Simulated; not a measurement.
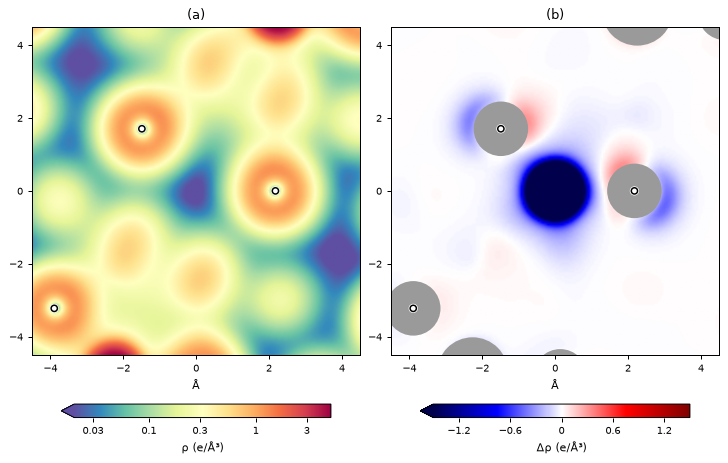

A point defect in WS2, in a 48-site supercell (relaxed): (a) valence pseudo-density and (b) its difference from the perfect crystal, on a plane through the defect site (centre) and two of its neighbours; periodic copies of the defect may show near the edges. Circles mark nuclei; grey discs cover the cores in (b).

Host space group R3m; k mesh 2×1×1, Gaussian smearing of 0.05 eV; spin-polarised. Periodic copies of the defect are only 6.3 Å apart, so its states may overlap. The defect started at one place with small seeded moments; other sites and spin states weren't tried.

The calculation used DFT PBE, scalar-relativistic, plane waves, PAW.

### Which defect is it: a sulfur vacancy, a tungsten vacancy or interstitial H?

A tungsten vacancy: the site holds no atom, and the density that its bonds or shells gave is missing. Counted by group (filled d shells left out), the cell holds 6 valence electrons fewer than the perfect one, and no moment.

Run times: 4.6 min (neutral defect) and 12 s (perfect supercell), on 4 threads of Arm Neoverse N1, with other jobs on the host.
